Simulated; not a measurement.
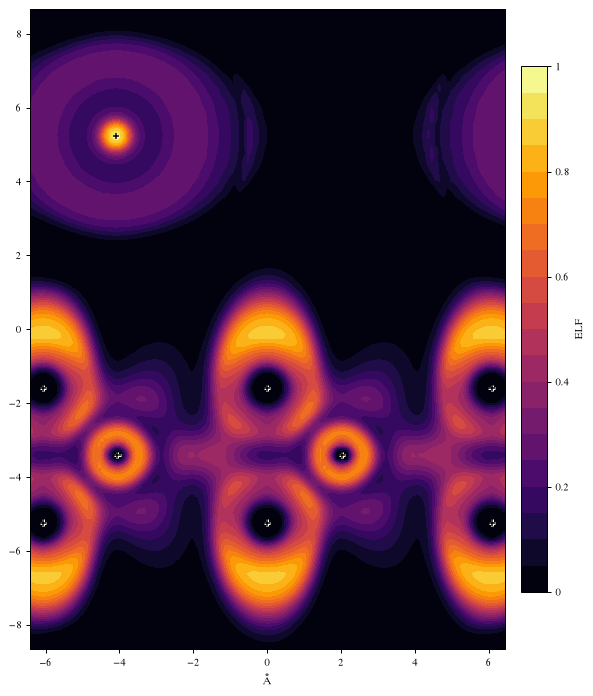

The electron localisation function on a plane through atoms (crosses mark nuclei in the plane).

These are results of DFT PBE+D3(BJ), scalar-relativistic, plane waves, PAW, not measurements.

Candidates:
A. HfO$_{2}$, a = 5.07 Å, b = 5.07 Å, c = 5.07 Å, α = 90.00°, β = 90.00°, γ = 90.00°. Space group Fm-3m.
B. CuTe$_{24}$W$_{12}$ (cell with a defect), a = 12.16 Å, b = 12.16 Å, c = 17.35 Å, α = 90.00°, β = 90.00°, γ = 120.00°. Spin-polarised.

Question: Which system is this?

Answer: Candidate B: CuTe$_{24}$W$_{12}$ on the (11̄0) plane of the calculation cell, a cut from vacuum to vacuum, which holds Te, W and Cu. Te–W (2.73 Å): the ELF is about 0.60 at the midpoint.

Of two timed runs behind this, the shorter needed 2.6 s of wall time and the longer 43 min, on 4 threads of Arm Neoverse V1 or Intel Xeon Platinum 8488C (Sapphire Rapids). Shared hosts; development build.
